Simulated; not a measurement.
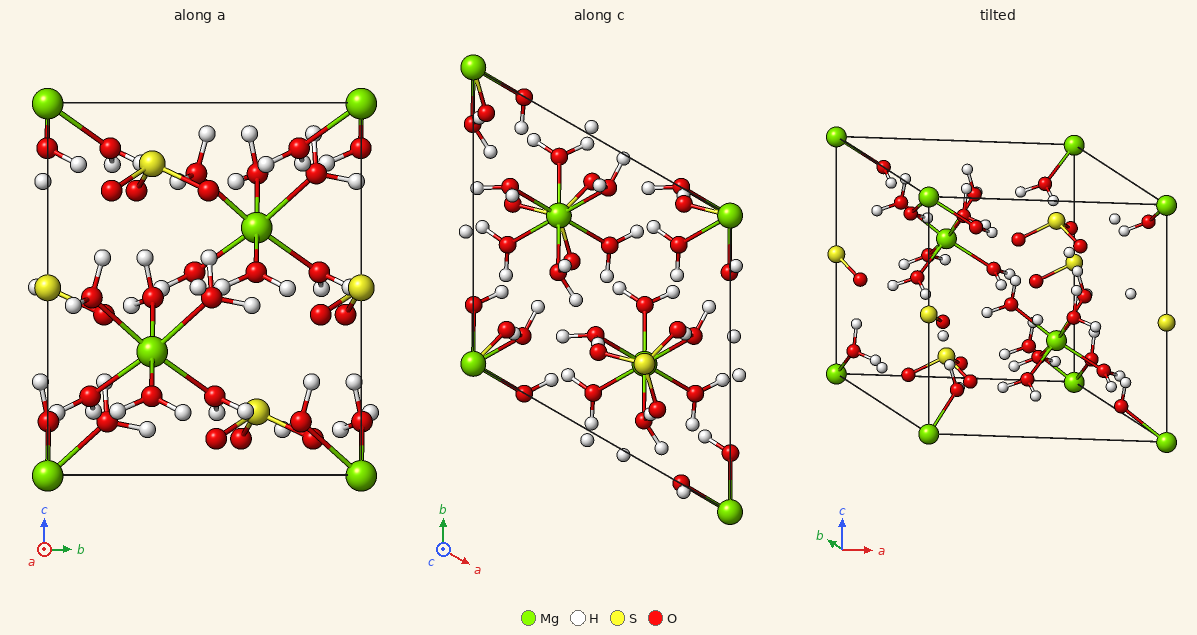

We look at a ball-and-stick model of the crystal along the a axis, along the c axis and slightly off an axis. The wireframe shows the conventional unit cell.

The cell is given by a = 8.84 Å, b = 8.84 Å, c = 9.08 Å, α = 90.00°, β = 90.00°, γ = 120.00°.

The bonds drawn are H–O up to 1.27 Å, Mg–O up to 2.65 Å, O–S up to 1.98 Å (cut-off distances).

The composition is MgH12SO9.

Which of the Bravais lattices applies?

Answer. Rhombohedral (trigonal R) lattice; the crystal system is trigonal.

Describe the environment of the Mg atoms.

Answer. Six O in a distorted octahedral arrangement at about 2.1 Å.

What is the coordination of S?

Answer. Each S has three O in a trigonal pyramidal arrangement at about 1.6 Å.

What kind of network do the bonds form?

Answer. The bonds build separate MgH12O6 and SO3 groups.

The cell started as a structure as deposited in the Crystallography Open Database. The atoms were relaxed in a fixed cell with DFT, PBE, plane-wave PAW, scalar-relativistic.

Cost: the run behind this (23 atoms in its input) took 34 s (wall time) on one thread of Intel Xeon Platinum 8488C (Sapphire Rapids). The command was `dft run input.yaml --threads 1 --pin off --max-ram 2560MiB --backend cpu --events-out ev --progress --plain --runs-dir out`. The host was shared, and the program was a development build.
